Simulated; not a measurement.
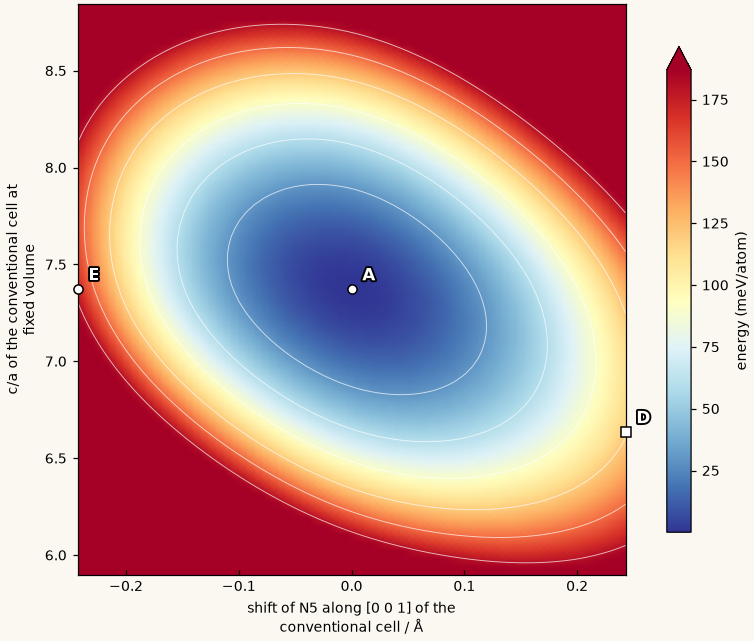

Hf₃N₄ (R-3m, No. 166; 7 atoms in the cell). 
- The energy is mapped over a free internal coordinate and the cell.
- Coordinates scanned: (1) shift of N5 along [0 0 1] of the conventional cell, Cartesian (0 0 1), its symmetry partners moved as symmetry demands (measured in the relaxed cell); (2) c/a of the conventional cell at fixed volume.
- Nothing is relaxed (all other coordinates fixed).
- The scan uses a 5 × 5 grid.
- Points are written as (first, second).
- All energies are given in meV/atom relative to the lowest grid point.
- Method: DFT PBEsol, scalar-relativistic, plane waves, PAW. Settings: cutoff 520 eV, k-mesh 9×9×9, gaussian smearing 0.05 eV, no spin polarisation.

Drawn: a smooth colour map with a few white contour lines, one colour for all values above the top of the scale, lettered points. Between grid points the surface is interpolated.

> Rank the lettered points by energy, lowest first.

A (0 meV/atom), D (118 meV/atom), E (174 meV/atom).

PAW datasets: the set soft_1.

Run time: the run behind this (7 atoms in its input) needed 18 min of wall time on 2 threads of Arm Neoverse N1. The command was `dft run input.yaml --threads 2 --pin off --max-ram 4096MiB --backend cpu --events-out ev --progress --plain --runs-dir out`. The host was shared with other jobs. The program was a development build.
